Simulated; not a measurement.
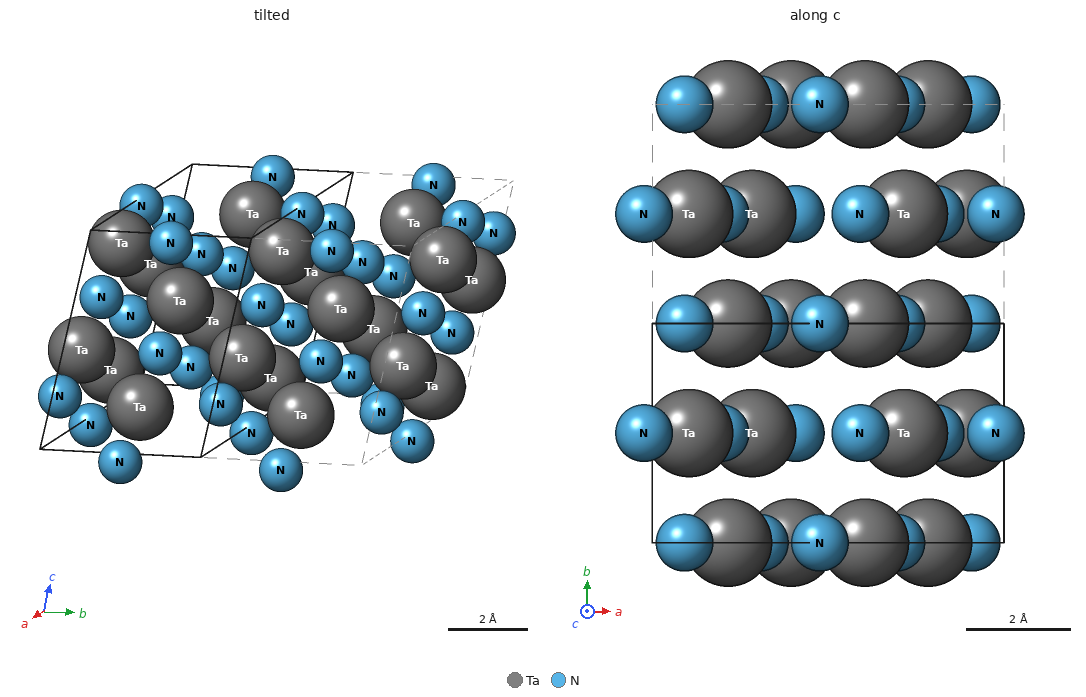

View slightly off an axis and along the c axis, drawn as a spheres-only model. The structure is repeated 1×2×1 times; solid lines mark one conventional unit cell.

Ta₄N₅, space group Cm (No. 8), a = 9.65 Å, b = 4.25 Å, c = 6.83 Å, α = 90.00°, β = 135.00°, γ = 90.00°.

All computed values are from the program, DFT PBEsol, scalar-relativistic, plane waves, PAW. Settings: plane-wave cutoff 420 eV, k-points about 0.15 Å⁻¹ apart, Gaussian smearing of 0.15 eV, no spin polarisation.

Classify it as metallic or gapped, with the value.

No gap: in this calculation bands cross the Fermi level.

What is the computed pressure?

The computed pressure is 3.3 GPa (compressed: it would expand). The stress isn't hydrostatic: its largest component is 6.5 GPa in size.

The cell started as a structure listed in the Materials Project. The cell was then strained or its atoms displaced on purpose. A calculation with the program used it as input.

At this level of theory the run's own cell isn't at rest (forces up to 5.9 eV/Å), so its distances can differ from those at equilibrium, the more so the softer the solid.

Timing: the PBEsol single point behind this (9 atoms in its input) took 1.7 min (wall time) on 2 threads of Arm Neoverse V2, with a peak memory of 1.6 GiB. Command: `dft run input.yaml --threads 2 --pin off --max-ram 5120MiB --backend cpu --events-out ev --progress --plain --runs-dir out`. The host was shared with other jobs. The program was a development build.
